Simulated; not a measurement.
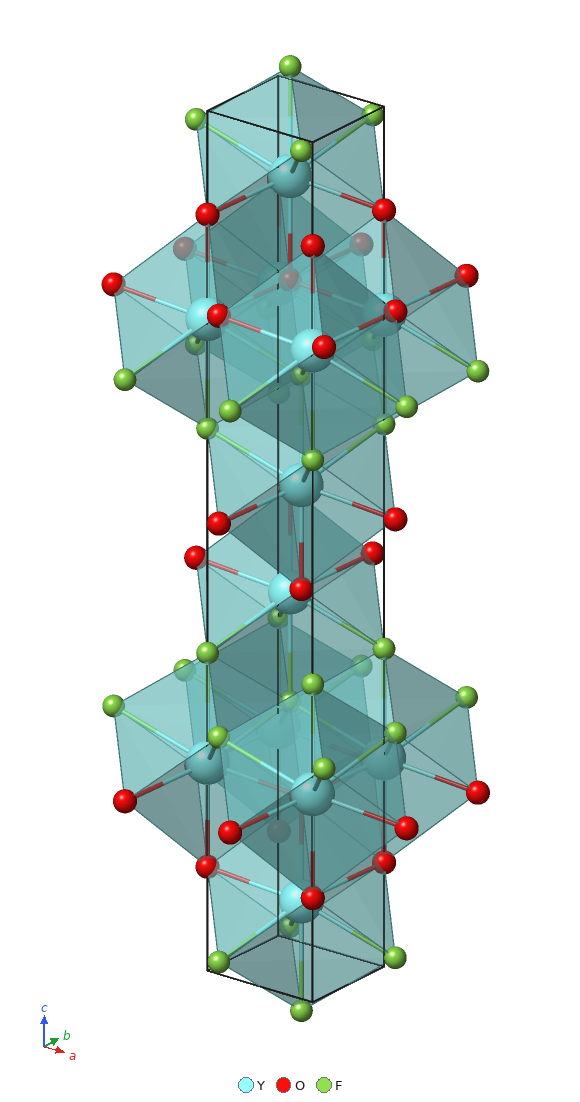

An orthographic polyhedral view of the structure, from a general direction. One conventional unit cell is outlined, and atoms on its boundary appear in each equivalent place. A few atoms beyond the faces are included.

YOF, space group R-3m (No. 166), a = 3.71 Å, b = 3.71 Å, c = 18.42 Å, α = 90.00°, β = 90.00°, γ = 120.00°.

Calculation details: unnamed code, DFT PBE, scalar-relativistic, plane waves, PAW; a basis cut at 420 eV, k-points about 0.33 Å⁻¹ apart, Gaussian smearing of 0.02 eV, no spin polarisation.

How large a gap does the method give, if there is one?

Answer. An insulator at this level, with a gap of 5.14 eV on the k-mesh (the true edges may lie between mesh points, so the gap can be somewhat smaller).

Origin of the cell: a structure based on an entry of the Crystallography Open Database. It was relaxed at fixed volume with the program, DFT PBE, scalar-relativistic, plane waves, PAW.

At this level of theory the cell isn't at rest (compressed, at 15 GPa), so its distances can differ from those at equilibrium, the more so the softer the solid.

The PBE fixed-volume relaxation behind this (6 atoms in its input) needed 24 s of wall time on one thread of Arm Neoverse V1, with a peak memory of 0.37 GiB. The command was `dft run input.yaml --threads 1 --pin off --max-ram 2560MiB --backend cpu --events-out ev --progress --plain --runs-dir out`. The host was shared, so the time is rough. The program was a development build.
